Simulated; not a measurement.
A periodic structure is given below.

```
Si S
1.0
     3.27074    0.00000    0.00000
    -1.63537    2.83254    0.00000
     0.00000    0.00000    5.72862
Si S
1 2
Direct
  0.00000 0.00000 0.00000
  0.66667 0.33333 0.76969
  0.33333 0.66667 0.23031
```

Characterise the structure given above.

Answer. The solid is SiS$_{2}$. The structure has P-3m1 (No. 164) symmetry and a primitive hexagonal lattice. The structure type is cadmium iodide (CdI₂, 1T) type. In the cell are 1 Si, 2 S, which makes 1 formula unit. The coordination shell of Si holds six S in an octahedral arrangement at 2.30 Å. Each S has three Si in a trigonal pyramidal arrangement at 2.30 Å. The contacts within bonding distance build SiS2 layers parallel to (001).

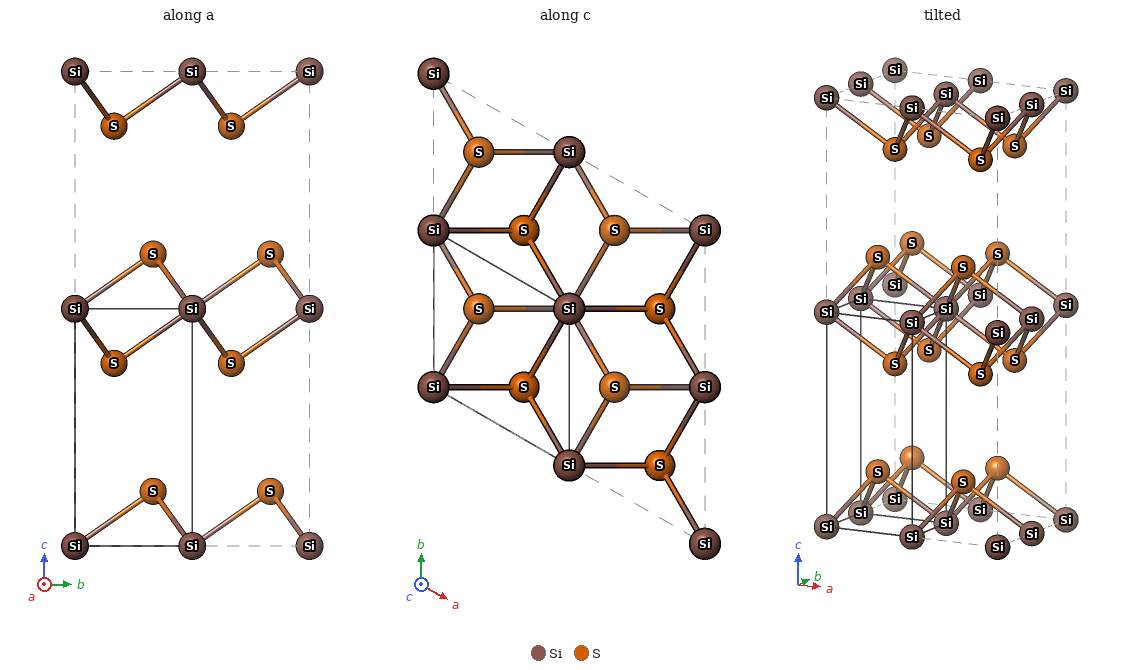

Drawn in the ball-and-stick manner and seen along the a axis, along the c axis and slightly off an axis. The drawing covers 2×2×2 cells, and the solid lines enclose one conventional unit cell.

The cell started as a structure listed in the Materials Project, with elements exchanged, so it need not be a known form of the compound. The geometry comes from a coarse first relaxation with DFT PBE+D3(BJ), scalar-relativistic, plane waves, PAW.

The PBE+D3(BJ) cell relaxation behind this (3 atoms in its input) needed 3.2 s (wall time) on one thread of Intel Xeon Platinum 8559C (Emerald Rapids), with a peak memory of 0.37 GiB. Command: `dft run input.yaml --threads 1 --pin off --max-ram 2560MiB --backend cpu --events-out ev --progress --plain --runs-dir out`. The host was shared, so the time is rough. The program was a development build.
